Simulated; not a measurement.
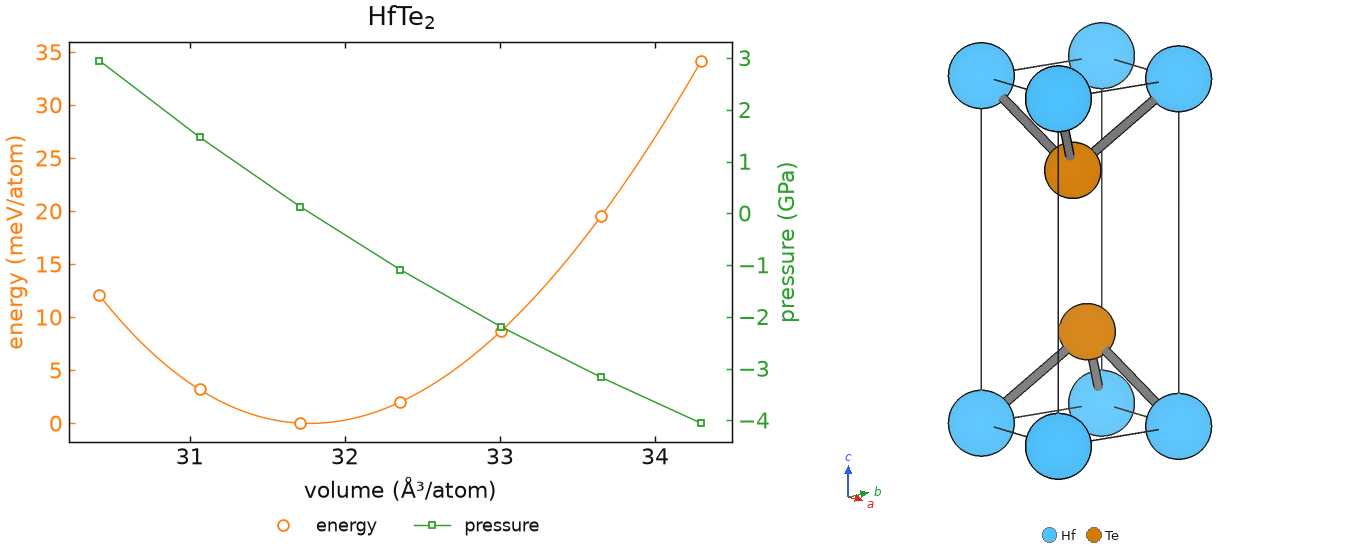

How it was computed, with an electronic-structure code: plane-wave DFT, no spin polarisation; energies at scaled volumes of the given cell, shape and fractions fixed, counted from the fit's minimum, third-order Birch-Murnaghan fit. Level: PBE with D4.

```json
{"setting": "k mesh", "value": "8×8×4"}
{"setting": "occupations", "value": "Fermi–Dirac"}
{"setting": "smearing width", "value": "0.05 eV"}
{"setting": "potentials", "value": "built-in PAW"}
{"setting": "wave cutoff", "value": "420 eV"}
{"setting": "density cutoff", "value": "1680 eV"}
```

Cell as given: a = 3.992 Å, b = 3.992 Å, c = 7.032 Å, α = 90.00°, β = 90.00°, γ = 120.00°; 3 atoms.

**Figure.** Energy and pressure against volume for HfTe₂, space group P-3m1 (No. 164). The conventional cell is drawn beside the plot.

A third-order Birch–Murnaghan fit gives V0 = 31.77 Å³/atom, B0 = 62.1 GPa and B′ = 4.1. The energy is 12.08 meV/atom at volume 30.42 Å³/atom and 34.18 meV/atom at 34.30 Å³/atom; the lowest computed point is at volume 31.71 Å³/atom (0.02 meV/atom), in a single well. The pressure falls from 2.95 GPa at volume 30.42 Å³/atom to −4.06 GPa at 34.30 Å³/atom, and changes sign near 31.78 Å³/atom.

Keep in mind: the atomic fractions, and in a volume scan the shape, are frozen while scaling, which makes layered, chain and framework solids too stiff.

Run time: the PBE+D4 equation of state behind this (3 atoms in its input) needed 21 s (wall time) on 2 threads of Arm Neoverse V2. The host was shared, so the time is rough. The program was a development build.
